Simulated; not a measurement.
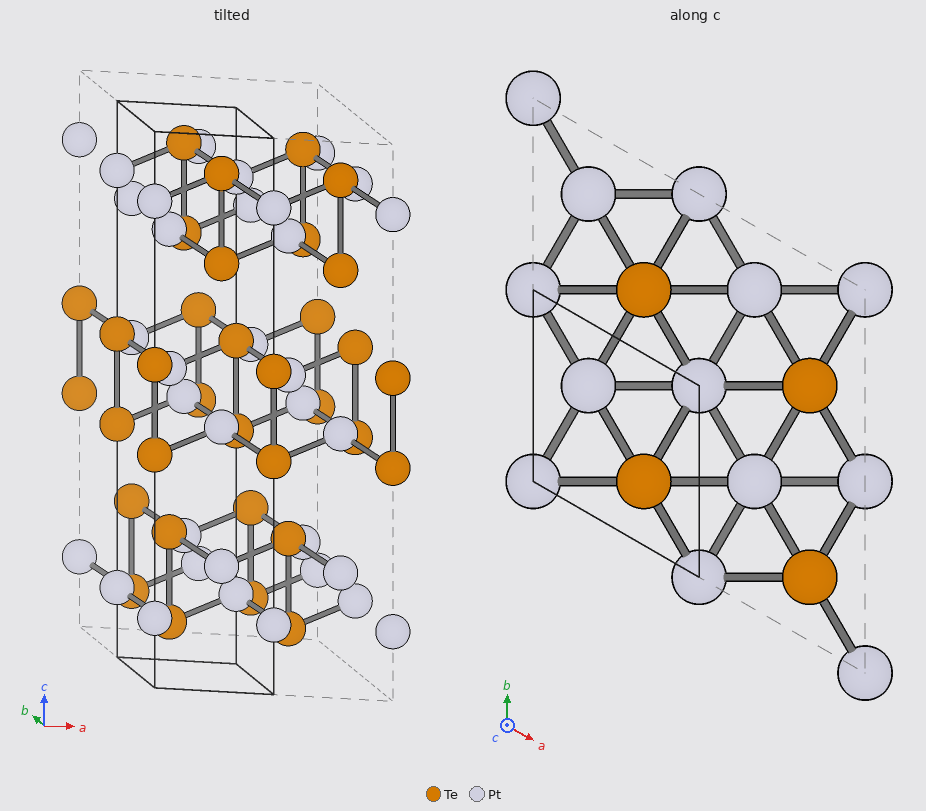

Ball-and-stick drawing of the structure, looking slightly off an axis and along the c axis. Shown are 2×2×1 repeats of the conventional unit cell, one of them outlined in solid lines.

- The structure is one of TePt.
- It is rhombohedral (trigonal R), space group R-3m (No. 166).
- The cell has 12 atoms, namely 6 Te, 6 Pt.
- Taking every contact within bonding distance, one finds Te 4 and Pt 3. Not all metal-metal contacts are counted.

Source of the structure: a structure as deposited in the Crystallography Open Database. The cell was then strained or its atoms displaced on purpose. It was the input of a calculation with the program.

At this level of theory the cell isn't at rest (compressed, at 35 GPa and force components up to 5.6 eV/Å), so its distances can differ from those at equilibrium, the more so the softer the solid.

Cost: the PBE single point behind this (4 atoms in its input) took 49 s (wall time) on one thread (processor not recorded). Command: `dft run input.yaml --threads 1 --pin off --max-ram 1331MiB --backend cpu --events-out ev --progress --plain --runs-dir out`. The program was a development build.
